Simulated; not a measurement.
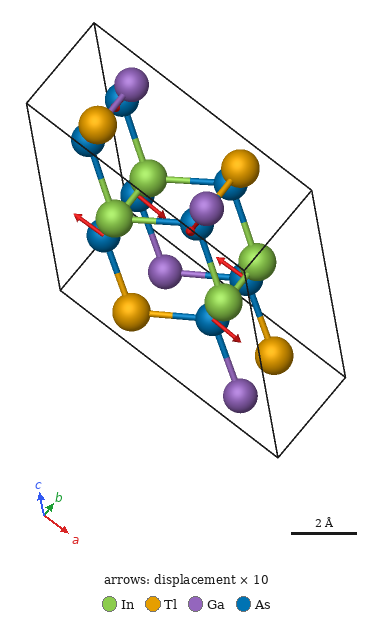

A relaxation of crystalline TlIn$_{2}$GaAs$_{4}$ (set up in P-42m). The starting structure is drawn; red arrows show the displacements (the part carried along by the change of the cell is left out), 10 times their true length.

The picture is a ball-and-stick view of the cell of the calculation, seen slightly off an axis.

Case: 2 of 4 Ga sites taken by Tl, cell and atoms relaxed.

Method: DFT PBEsol, scalar-relativistic, plane waves, PAW.

Input
```yaml
crystal:
  lattice:
    - [8.4998041576, 0.0, 0.0]
    - [0.0, 8.4998041576, 0.0]
    - [-4.2499020788, -4.2499020788, 6.03318203]
  atoms:
    - { symbol: In, position: [0.75, 0.25, 0.5] }
    - { symbol: In, position: [0.75, 0.75, 0.5] }
    - { symbol: In, position: [0.25, 0.25, 0.5] }
    - { symbol: In, position: [0.25, 0.75, 0.5] }
    - { symbol: Tl, position: [0.25, 0.25, 0.0] }
    - { symbol: Ga, position: [0.25, 0.75, 0.0] }
    - { symbol: Ga, position: [0.75, 0.25, 0.0] }
    - { symbol: Tl, position: [0.75, 0.75, 0.0] }
    - { symbol: As, position: [0.6282227277, 0.8782227277, 0.7564454554] }
    - { symbol: As, position: [0.6282227277, 0.3782227277, 0.7564454554] }
    - { symbol: As, position: [0.1282227277, 0.8782227277, 0.7564454554] }
    - { symbol: As, position: [0.1282227277, 0.3782227277, 0.7564454554] }
    - { symbol: As, position: [0.1217772723, 0.3717772723, 0.2435545446] }
    - { symbol: As, position: [0.1217772723, 0.8717772723, 0.2435545446] }
    - { symbol: As, position: [0.6217772723, 0.3717772723, 0.2435545446] }
    - { symbol: As, position: [0.6217772723, 0.8717772723, 0.2435545446] }
basis:
  ecutwfc: 420
kpoints:
  mp_grid: { grid: [6, 6, 6] }
hamiltonian:
  xc: pbesol
scf:
  occupations: { method: gaussian, width: 0.1 }
output:
  forces: true
  stress: true
  eigenvalues: true
relax:
  adjacent_minimum: "off"
  f_tol: 0.015
  max_steps: 60
  cell: { stress_tol: 0.15 }
```

Command:
```bash
dft run input.yaml --threads 2 --pin off --max-ram 5120MiB --backend cpu --events-out ev --progress --plain --runs-dir out
```

Atoms of which element are displaced furthest, and by how much?

Arsenic: up to 0.12 Å, against 0.00 Å for indium.

What did the optimiser do to the structure, and how much energy did it gain?

The largest moves relative to the cell, 0.12 Å, are those of 8 atoms (As9, As10, As11, As12 and others). As16 goes along −a. In and Tl and Ga stay in place. The volume changes by −0.2 %, with a = b 8.500 → 8.516 Å (+0.2 %), c 8.516 → 8.501 Å (−0.2 %), α 119.9° → 120.1°, β 119.9° → 120.1°. Near-neighbour distances that change, for instance: Ga6–As11 2.584 → 2.485 Å, Tl5–As11 2.584 → 2.676 Å. Among the angles between lasting bonds that change: As10–In3–As14 110.3° → 105.8°, As10–In3–As13 110.3° → 114.5°, As11–Tl5–As12 110.7° → 114.0°. The space group stays P-42m (No. 111). Over 4 accepted moves (5 points after the start) the energy falls by 0.527 eV per cell of the calculation. Largest force component: 1.1 eV/Å at the start, 0.0015 eV/Å at the end. The pressure goes from 0.43 to 0.00 GPa. At 1 point the geometry stayed and the basis and grid were re-selected for the new cell (energy shift of 0.1 meV per cell of the calculation at most each time).

Timing: the PBEsol cell relaxation behind this (16 atoms in its input) needed 7.1 min of wall time on 2 threads of Intel Xeon Platinum 8488C (Sapphire Rapids), with a peak memory of 1.8 GiB. The host was shared with other jobs. The program was a development build.
